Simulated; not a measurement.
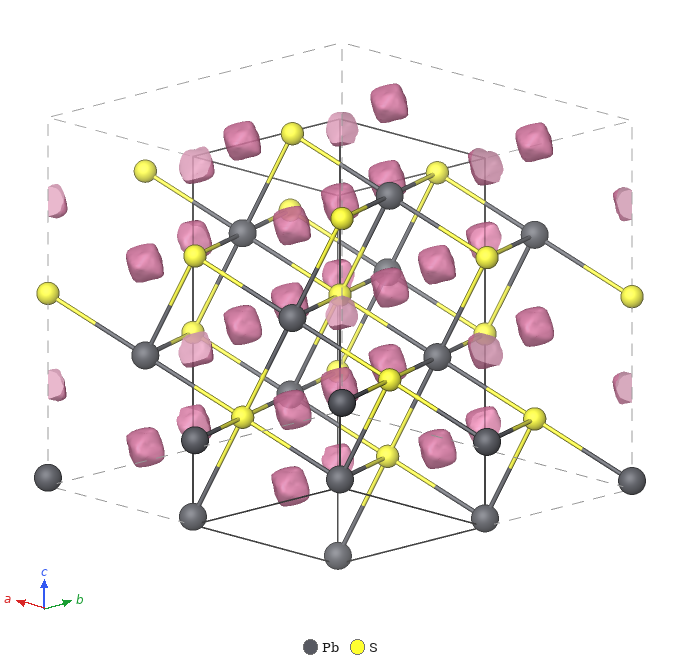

Bond-valence mismatch map for Ag+ in PbS: the pink surface encloses the points where |V − 1| < 0.3 v.u. (2×2×1 cells, view from a free direction). Pale faces close the region where the drawn box cuts it.

At each point the valence sum V of an Ag+ ion is computed from the anions within 5 Å (s = exp((R0 − d)/b), R0 fitted to published crystal structures with b = 0.37 Å; R0: Ag+–S 2.110 Å). Points too close to the other cations are excluded (2.2 Å from Pb). Ag+ is a guest here, not part of the formula. This is an empirical screen for pathways, not an energy calculation.

The cell is taken from coordinates from a relaxation at fixed volume with DFT PBE+D3(BJ), scalar-relativistic, plane waves, PAW.

```
Pb S
1.0
     4.27741    0.00000    0.00000
    -2.13871    3.70435    0.00000
     0.00000    0.00000   10.48565
Pb S
3 3
Direct
  0.00000 0.00000 0.02201
  0.66667 0.33333 0.35534
  0.33333 0.66667 0.68868
  0.33333 0.66667 0.18905
  0.00000 0.00000 0.52239
  0.66667 0.33333 0.85572
```

Q: What pathways for Ag+ does the map suggest at this level?

A: No path at this level: the regions are isolated pockets that do not connect across cells.

Q: At which mismatch do paths open?

A: No path opens below 0.7 v.u. These are grid estimates, good to about 0.1 v.u.

Cost: the PBE+D3(BJ) fixed-volume relaxation behind this (2 atoms in its input) took 26 s of wall time on one thread of Arm Neoverse V2. The command was `dft run input.yaml --threads 1 --pin off --max-ram 2560MiB --backend cpu --events-out ev --progress --plain --runs-dir out`. The host was shared, so the time is rough. The program was a development build.
